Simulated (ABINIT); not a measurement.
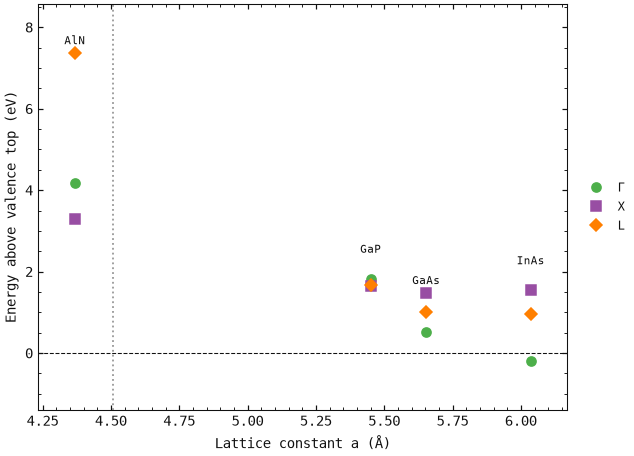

Lowest conduction level at each named k point, counted from the valence-band top at Γ, for five zincblende crystals against the lattice constant, each in its database cell. A negative value at Γ means that the s-like level, then filled, lies under the p-like triplet: the bands are inverted and there is no gap. All by ABINIT with PBE, without spin-orbit coupling, no moments; potentials: JTH PAW PBE v2.0.

| compound | a (Å) | k mesh | Γ (eV) | X (eV) | L (eV) |
| --- | --- | --- | --- | --- | --- |
| AlN | 4.368 | 10×10×10 | 4.18 | 3.30 | 7.36 |
| GaP | 5.451 | 8×8×8 | 1.82 | 1.65 | 1.67 |
| GaAs | 5.654 | 8×8×8 | 0.51 | 1.47 | 1.00 |
| InAs | 6.036 | 8×8×8 | −0.19 | 1.54 | 0.96 |

> GaN (a = 4.507 Å, dotted line) is left out. Estimate its value at Γ.

A straight line through the other values at Γ gives 3.88 eV. The run gives 1.71 eV at Γ, 3.34 eV at X and 4.63 eV at L, so the line misses by 2.17 eV: a straight line in the lattice constant doesn't capture this level.

> With the valence top at Γ, which of these have their lowest conduction level there too?

GaN and GaAs (direct among these points); AlN has it at X and GaP has it at X or L. InAs is inverted, with no gap.

Spin-orbit coupling is left out, which matters for In and As. LDA, GGA and most meta-GGA functionals understate gaps. The usual form of AlN is wurtzite. The usual form of GaN is wurtzite. GaP: measured GaP has its conduction bottom near X; the order of its valleys hangs on the functional and the volume. Measured InAs has a positive gap at its own volume; this functional understates it. The cells aren't all at rest for this functional, so they lie at different pressures.

Timing: 5 timed runs behind this (PBE single point; inputs of 2 atoms) needed 10 to 26 s of wall time each (median 22 s), on one thread of various Arm Neoverse and Intel Xeon processors. Launch command: `abinit run.abi > log 2>&1`. The hosts were shared with other jobs.
